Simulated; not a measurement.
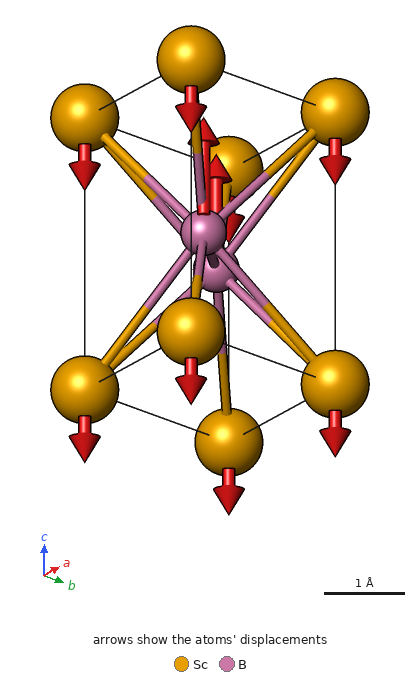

Lattice vibrations of solid ScB2 at 1.02 times its rest volume, space group P6/mmm (No. 191), at the zone centre. The optical levels lie at 413 (×2), 419, 605, 756 (×2) cm⁻¹. One mode is drawn. The red arrows are the displacements of the atoms (eigenvector over the root of the mass), of arbitrary overall length and sign. A ball-and-stick model of the cell of the calculation, seen from a free direction.

Method: DFT PBEsol, scalar-relativistic, plane waves, PAW. Set-up: plane-wave cutoff 420 eV; k-point mesh 18 × 18 × 12; occupations fermi dirac; smearing width 0.15 eV; no spin polarisation.

The frequencies depend somewhat on the k-mesh and the smearing.

### Which of these frequencies is the drawn mode's?

The level at 419 cm⁻¹. This is the A₂u mode, optical level 2 of 4, counted from below, infrared-active by symmetry. The B sublattice moves against the Sc sublattice, along c; the kinetic energy is shared as B 68 %, Sc 32 %. In this calculation the crystal has no gap, so free carriers would screen its infrared response.

Time and hardware: the PBEsol phonon run behind this took 72 s on one thread of Arm Neoverse V2, with a peak memory of 1.1 GiB. Launch command: `dft run input.yaml --threads 1 --pin off --max-ram 3072MiB --backend cpu --events-out ev --progress --plain --runs-dir out`. The host was shared, so the time is rough. The program was a development build.
